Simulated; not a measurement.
# BaO: elastic constants

This session takes BaO and sets out to tighten the relaxation for response calculations and get the elastic tensor.

Method: DFT PBEsol, scalar-relativistic, plane waves, PAW.

1 further run of the same task is left out (set aside as unsound or not needed).

**What was measured.**

A printed reference work, textbook reports, for a bulk crystal of BaO: lattice constant a 5.539 Å.

The results are compared with them further down.

## (1) The starting structure

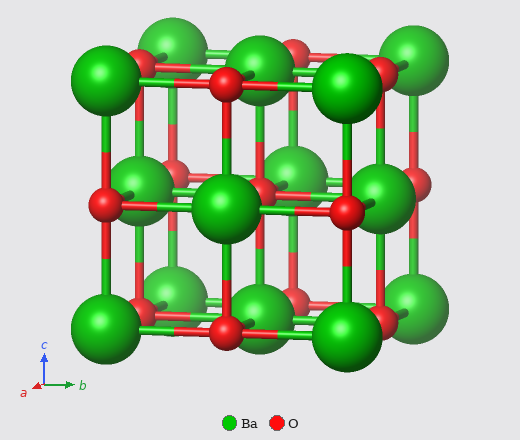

The starting structure, seen slightly off an axis (barium green, oxygen red). Atoms on the faces are drawn again on the opposite ones. The cell drawn here is the conventional one.

Structure file:

```
Ba O
1.0
     0.00000    2.74519    2.74519
     2.74519    0.00000    2.74519
     2.74519    2.74519    0.00000
Ba O
1 1
Direct
  0.00000 0.00000 0.00000
  0.50000 0.50000 0.50000
```

It is the result of an earlier relaxation at this level (volume 20.69 Å³/atom; gap on the mesh: 1.84 eV).

## (2) Tight relaxation for the response runs

Response functions are second derivatives at a minimum, so forces and stress are first brought close to zero on the mesh and occupations that the response runs use.

File input.yaml:

```yaml
crystal:
  lattice:
    - [0.0, 2.7451854841, 2.7451854841]
    - [2.7451854841, 0.0, 2.7451854841]
    - [2.7451854841, 2.7451854841, 0.0]
  atoms:
    - { symbol: Ba, position: [0.0, 0.0, 0.0] }
    - { symbol: O, position: [0.5, 0.5, 0.5] }
basis:
  ecutwfc: 420
kpoints:
  mp_grid: { grid: [8, 8, 8] }
hamiltonian:
  xc: pbesol
scf:
  occupations: { method: fixed }
output:
  forces: true
  stress: true
  eigenvalues: true
relax:
  adjacent_minimum: "off"
  f_tol: 0.001
  max_steps: 60
  cell: { stress_tol: 0.01 }
```

Command:

```
$ dft run input.yaml --threads 1 --pin off --max-ram 2560MiB --backend cpu --events-out ev --progress --plain --runs-dir out
```

Output:

```text
Warning: RAYON_NUM_THREADS=1 ignored (pool sized by the plan → 1); use --threads N
Engine: dft, aarch64-unknown-linux-gnu
Pseudopotentials: kind: paw
Pseudopotential: Ba, paw, valence charge 10, recommended cutoff 420 eV (normal), Ba.paw
Pseudopotential: O, paw, valence charge 6, recommended cutoff 420 eV (normal), O.paw
Functional definition: PBEsol
  exchange = pbesol_x
  correlation = pbesol_c
Crystal: 2 atoms, lattice volume = 41.376 Å³
Basis set: ecut = 420 eV, 869 PW (Γ), exchange–correlation on 54×54×54 points (8 copies of the dense FFT grid, shifted against one another)
Bands: 12, of which v1, the nominal top of the filled ones, is band 8 counted from 1 (7 counted from 0)
Symmetry: 48 space group operations
Space group: Fm-3m (ITA 225), of the structure as read, at distance tolerance 3.5e-5 Å
k-points: 29 of 512
Non-local potential: Ba, projectors of the file, l = 0: 3, l = 1: 2, l = 2: 2, l = 3: 2
Non-local potential: O, projectors of the file, l = 0: 2, l = 1: 2, l = 2: 1
PAW form: soft (Blöchl's): semilocal exchange-correlation on the pseudo side does not see the compensation charge
PAW frozen core: Ba, regenerated for the run's functional, and the local potential with it (the file was generated under x = pbe(κ = 0.804, μ = 0.2195149727645171), c = pbe(β = 0.06672455060314922))
PAW frozen core: O, regenerated for the run's functional, and the local potential with it (the file was generated under x = pbe(κ = 0.804, μ = 0.2195149727645171), c = pbe(β = 0.06672455060314922))
PAW one-centre angular grid: Ba, 194 points (default); XC on 64 Gauss nodes
PAW one-centre angular grid: O, 110 points (default); XC on 64 Gauss nodes
Initial density: superposition of atomic densities (neutral atoms: chi_scale 0, normalization atom), corrected by the library's trained network
Initial wavefunctions: pseudopotential atomic-orbital guess
Functional: x = pbesol(κ = 0.804, μ = 0.12345679012345678), c = pbesol(β = 0.046)
SCF iter   1: F=—  HF=-6426.106447 eV  |F-HF|=—  |Δ(HF+E_count)|=         —  Δρ=1.39e-2  dr2=8.00e-2  ethr=1.77e-3  ⟨swp⟩=4.8  Hψ=2038  notcnv=0  defer=45
preconditioner: auto → none  [insulator: Δε(μ)=1.611 eV  Ē_g=13.186 eV  n_scr=14 (ndim 8)  ℏωp=21.6 eV  f_vac=0.000  ε∞_Penn≈3.7]
SCF iter   2: F=—  HF=-6426.109463 eV  |F-HF|=—  |Δ(HF+E_count)|=   3.02e-3  Δρ=1.58e-2  dr2=9.71e-2  ethr=5.00e-4  ⟨swp⟩=2.6  Hψ=870  notcnv=0  defer=51
SCF iter   3: F=—  HF=-6426.088750 eV  |F-HF|=—  |Δ(HF+E_count)|=   2.07e-2  Δρ=1.34e-3  dr2=5.22e-4  ethr=5.00e-4  ⟨swp⟩=2.4  Hψ=512  notcnv=0  defer=52
SCF iter   4: F=—  HF=-6426.088767 eV  |F-HF|=—  |Δ(HF+E_count)|=   1.62e-5  Δρ=4.90e-4  dr2=7.40e-5  ethr=3.26e-6  ⟨swp⟩=2.9  Hψ=619  notcnv=0  defer=53
SCF iter   5: F=—  HF=-6426.088752 eV  |F-HF|=—  |Δ(HF+E_count)|=   1.44e-5  Δρ=3.45e-5  dr2=5.41e-7  ethr=4.62e-7  ⟨swp⟩=2.0  Hψ=435  notcnv=0  defer=50
SCF iter   6: F=-6426.088752 eV  HF=-6426.088752 eV  |F-HF|=1.35e-9  |Δ(HF+E_count)|=   1.46e-7  Δρ=2.45e-6  dr2=1.92e-9  ethr=6.25e-10  ⟨swp⟩=8.9  Hψ=2766  notcnv=0
SCF 1 converged in 6 iterations: F = -6426.088752 eV  dr2 = 1.92e-9
relax step   1: F+E_penalty+E_count = -6426.08875196 eV  Δ(F+E_penalty+E_count) = +0.000e0 eV  max|allowed force component| = 8.099e-29 eV/Å  Δτ_max = 0.0000 Å  P = -0.025 GPa  Ω = 41.376 Å³  (6 SCF iters, dr2 threshold 1.00e-7 eV, accepted)
Crystal: 2 atoms, lattice volume = 41.337 Å³
Initial density: handed on by an earlier stage of this run
Initial wavefunctions: those handed on with the density
iter 1 solved again at ethr=1.36e-9 eV; its pass at ethr=3.10e-3 eV (dr2=2.17e-7 eV) is discarded
SCF iter   1: F=—  HF=-6426.088822 eV  |F-HF|=—  |Δ(HF+E_count)|=         —  Δρ=3.07e-5  dr2=1.78e-7  ethr=1.36e-9  ⟨swp⟩=2.2  Hψ=2111  notcnv=0  defer=3
preconditioner: auto → none  [insulator: Δε(μ)=1.836 eV  Ē_g=13.283 eV  n_scr=14 (ndim 8)  ℏωp=21.6 eV  f_vac=0.000  ε∞_Penn≈3.6]
SCF iter   2: F=—  HF=-6426.088824 eV  |F-HF|=—  |Δ(HF+E_count)|=   1.83e-6  Δρ=1.75e-5  dr2=1.12e-7  ethr=1.11e-9  ⟨swp⟩=2.0  Hψ=551  notcnv=0  defer=3
SCF iter   3: F=—  HF=-6426.088824 eV  |F-HF|=—  |Δ(HF+E_count)|=   1.00e-8  Δρ=1.34e-5  dr2=5.29e-8  ethr=7.02e-10  ⟨swp⟩=2.0  Hψ=435  notcnv=0  defer=3
SCF iter   4: F=-6426.088824 eV  HF=-6426.088824 eV  |F-HF|=3.46e-10  |Δ(HF+E_count)|=   9.49e-9  Δρ=1.73e-6  dr2=1.41e-9  ethr=9.87e-12  ⟨swp⟩=6.3  Hψ=2404  notcnv=0
SCF 2 converged in 4 iterations: F = -6426.088824 eV  dr2 = 1.41e-9
relax step   2: F+E_penalty+E_count = -6426.08882428 eV  Δ(F+E_penalty+E_count) = -7.232e-5 eV  max|allowed force component| = 9.023e-30 eV/Å  Δτ_max = 0.0000 Å  P = +0.051 GPa  Ω = 41.337 Å³  energy of the carried Pulay correction = +7.543e-5 eV  (4 SCF iters, dr2 threshold 1.58e-9 eV, rejected (line search))
Crystal: 2 atoms, lattice volume = 41.363 Å³
iter 1 solved again at ethr=5.72e-10 eV; its pass at ethr=3.10e-3 eV (dr2=9.16e-8 eV) is discarded
SCF iter   1: F=—  HF=-6426.088776 eV  |F-HF|=—  |Δ(HF+E_count)|=         —  Δρ=1.98e-5  dr2=7.23e-8  ethr=5.72e-10  ⟨swp⟩=2.3  Hψ=2114  notcnv=0  defer=1
preconditioner: auto → none  [insulator: Δε(μ)=1.838 eV  Ē_g=13.281 eV  n_scr=14 (ndim 8)  ℏωp=21.6 eV  f_vac=0.000  ε∞_Penn≈3.6]
SCF iter   2: F=—  HF=-6426.088778 eV  |F-HF|=—  |Δ(HF+E_count)|=   1.76e-6  Δρ=1.14e-5  dr2=4.82e-8  ethr=4.52e-10  ⟨swp⟩=2.0  Hψ=551  notcnv=0  defer=1
SCF iter   3: F=—  HF=-6426.088778 eV  |F-HF|=—  |Δ(HF+E_count)|=   3.16e-9  Δρ=8.46e-6  dr2=2.03e-8  ethr=3.01e-10  ⟨swp⟩=2.0  Hψ=435  notcnv=0  defer=1
SCF iter   4: F=—  HF=-6426.088778 eV  |F-HF|=—  |Δ(HF+E_count)|=   4.43e-9  Δρ=2.06e-6  dr2=1.50e-9  ethr=1.27e-10  ⟨swp⟩=2.0  Hψ=433  notcnv=0  defer=1
SCF iter   5: F=—  HF=-6426.088778 eV  |F-HF|=—  |Δ(HF+E_count)|=  6.88e-10  Δρ=2.92e-7  dr2=2.38e-11  ethr=9.36e-12  ⟨swp⟩=2.0  Hψ=439  notcnv=0  defer=1
SCF iter   6: F=-6426.088778 eV  HF=-6426.088778 eV  |F-HF|=1.82e-12  |Δ(HF+E_count)|=  1.55e-11  Δρ=2.31e-8  dr2=1.06e-13  ethr=1.00e-12  ⟨swp⟩=6.4  Hψ=2553  notcnv=0
SCF 3 converged in 6 iterations: F = -6426.088778 eV  dr2 = 1.06e-13
relax step   3: F+E_penalty+E_count = -6426.08877789 eV  Δ(F+E_penalty+E_count) = -2.594e-5 eV  max|allowed force component| = 7.642e-30 eV/Å  Δτ_max = 0.0000 Å  P = -0.000 GPa  Ω = 41.363 Å³  energy of the carried Pulay correction = +2.493e-5 eV  (6 SCF iters, accepted)
Initial wavefunctions: pseudopotential atomic-orbital guess (no wavefunctions were taken with the density)
iter 1 solved again at ethr=2.80e-6 eV; its pass at ethr=3.10e-3 eV (dr2=4.48e-4 eV) is discarded
SCF iter   1: F=—  HF=-6426.088661 eV  |F-HF|=—  |Δ(HF+E_count)|=         —  Δρ=7.95e-6  dr2=3.98e-9  ethr=2.80e-6  ⟨swp⟩=2.4  Hψ=2864  notcnv=0  defer=52
eigensolver tolerance schedule: the retry pair's looser diagonalisation over-reported the residual by 112515.08 of it (diagonalisation noise at an unbounded share of the residual, at the tolerance the schedule requests for it); recorded, not acted on — ethr = c·dr2/N_el stays at c = 1.0e-1
SCF iter   2: F=—  HF=-6426.088666 eV  |F-HF|=—  |Δ(HF+E_count)|=   4.37e-6  Δρ=5.32e-6  dr2=5.11e-9  ethr=2.49e-11  ⟨swp⟩=3.4  Hψ=837  notcnv=0  defer=44
SCF iter   3: F=—  HF=-6426.088666 eV  |F-HF|=—  |Δ(HF+E_count)|=   1.17e-9  Δρ=3.93e-6  dr2=5.40e-9  ethr=2.49e-11  ⟨swp⟩=2.0  Hψ=551  notcnv=0  defer=44
SCF iter   4: F=—  HF=-6426.088666 eV  |F-HF|=—  |Δ(HF+E_count)|=  3.63e-10  Δρ=1.36e-6  dr2=5.97e-10  ethr=2.49e-11  ⟨swp⟩=2.0  Hψ=398  notcnv=0  defer=44
SCF iter   5: F=—  HF=-6426.088666 eV  |F-HF|=—  |Δ(HF+E_count)|=  3.09e-11  Δρ=2.69e-7  dr2=3.53e-11  ethr=3.73e-12  ⟨swp⟩=2.0  Hψ=435  notcnv=0  defer=44
SCF iter   6: F=-6426.088666 eV  HF=-6426.088666 eV  |F-HF|=0.00e0  |Δ(HF+E_count)|=  6.37e-12  Δρ=3.40e-8  dr2=4.64e-13  ethr=1.00e-12  ⟨swp⟩=8.1  Hψ=2890  notcnv=0
SCF 4 converged in 6 iterations: F = -6426.088666 eV  dr2 = 4.64e-13
relax step   4: F+E_penalty+E_count = -6426.08866574 eV  Δ(F+E_penalty+E_count) = +1.122e-4 eV  max|allowed force component| = 9.680e-30 eV/Å  Δτ_max = 0.0000 Å  P = -0.002 GPa  Ω = 41.363 Å³  stress off target by 1.70e-3 GPa  SCF on the basis re-selected at this cell (its energy is not comparable with the rows above)  (6 SCF iters)
basis re-selected at this cell: Δ(F+E_penalty+E_count) = +1.122e-4 eV, ΔP = -0.002 GPa vs the last step (what re-selecting the basis moved, of the pressure what is left beyond the Pulay correction that the steps carried, after the strain that the cell walked since its last selection, with what the two solves' SCF thresholds leave and, on support functions, any second-order correction that the steps lacked; it is no measure of the basis error at this ecutwfc). This SCF's stress stands 1.70e-3 GPa from its target on what of the cell is left free (relax.cell.stress_tol is 1.00e-2 GPa) and its largest allowed force component is 9.68e-30 eV/Å (relax.f_tol is 1.00e-3 eV/Å): within both
SCF converged after 6 iterations
Free energy (F): -6426.088666 eV
Harris-Foulkes:  -6426.088666 eV  (|F-HF|=0.00e0)
Internal energy: -6426.088666 eV  (E = F + TS)
E sigma→0 (E₀):  -6426.088666 eV
Fermi energy:    8.789338 eV
--- Per-component energies (eV) ---
  E_band       = -11.492530
  E_kinetic    = 344.699660
  E_local      = -549.659417  (includes V_loc(G=0)·N_el)
  E_nonlocal   = 106.721562
  E_hartree    = 195.183481
  E_xc         = -241.618225
  E_vxc        = -231.583721  (∫ρ·V_xc dr)
  E_paw        = -5292.336004  (= ΣΔE_a)
  E_vpaw       = -72.039975  (= ΣTr[D̂ρ^β])
  E_aug_tail   = 0.002388  (compensation charges beyond the density's cutoff)
  E_ewald      = -989.268831
  E_core_change = 0.186721  (= ΣΔE_core)
  E_smearing   = -0.000000  (= −TS)
  E_closure    = 0.000000  (closes the sum)
  Σ components = -6426.088666   (vs F -6426.088666, Δ=0.00e0)
--- Forces (eV/Å), atoms counted from 1 ---
  atom   1  Ba    -0.00000000     0.00000000    -0.00000000
  atom   2  O      0.00000000    -0.00000000     0.00000000
  max |Σ_I F_I| component: 1.85e-29 eV/Å
--- Stress (GPa, compression-positive) ---
       -0.001700      -0.000000      -0.000000
       -0.000000      -0.001700      -0.000000
       -0.000000      -0.000000      -0.001700
  P = ⅓ Tr σ = -0.0017 GPa (-0.017 kbar)
--- Band table (eV; the first three rows and the last of 29) ---
  k-point 0: bands = ["-16.9690", "-6.2237", "-1.4087", "-1.4087", "-1.4087", "8.2468", "8.2468", "8.2468", "12.3183", "13.4664", "13.4664", "13.4664"]
  k-point 1: bands = ["-16.9277", "-6.3420", "-1.4498", "-1.4280", "-1.4280", "7.9214", "8.0584", "8.0584", "12.9561", "13.2474", "13.7383", "13.7383"]
  k-point 2: bands = ["-16.8254", "-6.6283", "-1.5427", "-1.4737", "-1.4737", "7.3129", "7.6520", "7.6520", "13.0754", "14.4876", "14.4876", "14.5586"]
  k-point 28: bands = ["-16.5893", "-6.6510", "-2.5906", "-2.5906", "-1.4836", "7.2982", "8.5457", "8.5457", "13.2222", "13.2222", "15.7707", "18.1622"]
--- Relaxed structure (3 steps of the walk, 2 accepted, 1 SCFs on fresh bases) ---
  F+E_penalty+E_count = -6426.08866574 eV   max|allowed force component| = 9.680e-30 eV/Å   (the final SCF, on the basis selected at the relaxed cell)
  cell:  # Å, volume = 41.3629 Å³
    - [8.152595252632943e-34, 2.744902231683348, 2.744902231683348]
    - [2.744902231683348, -7.133520846053826e-34, 2.744902231683348]
    - [2.744902231683348, 2.744902231683348, 3.057223219737353e-34]
  atoms:
    - { symbol: Ba, position: [1.400765108942914e-46, -1.2312775156900348e-46, -1.4273513980806205e-46] }
    - { symbol: O, position: [0.5, 0.5, 0.5] }
```

Run time: 5 s. Hardware: 1 thread of an Arm CPU, shared host; peak memory 0.3 GiB.

Step by step:

| step | E - E(step 1) (eV/cell) | largest force component (eV/Å) | pressure (GPa) | volume (Å³) |
| --- | --- | --- | --- | --- |
| 1 | 0.0000 | 0.0000 | -0.03 | 41.38 |
| 2 | -0.0001 | 0.0000 | 0.05 | 41.34 |
| 3 | 0.0000 | 0.0000 | 0.00 | 41.36 |
| 4 | 0.0001 | 0.0000 | 0.00 | 41.36 |

Step 1 is the start. Step 4 repeats the geometry before it on a plane-wave basis chosen anew for that cell, so its energy need not be comparable with the rows above. Step 2 was tried and not accepted.

Lengths and angles in the start's conventional setting:

|  | before | after | change |
| --- | --- | --- | --- |
| a (Å) | 5.490 | 5.490 | 0.0 % |
| b (Å) | 5.490 | 5.490 | 0.0 % |
| c (Å) | 5.490 | 5.490 | 0.0 % |
| volume (Å³/atom) | 20.69 | 20.68 | 0.0 % |
| shortest distance (Å) | 2.745 | 2.745 | 0.0 % |
| space group (0.01 Å) | Fm-3m | Fm-3m | same |

The run keeps the 48 symmetry operations of the start, so it could not have lowered the symmetry.

(Continued in part 2 of 2.)
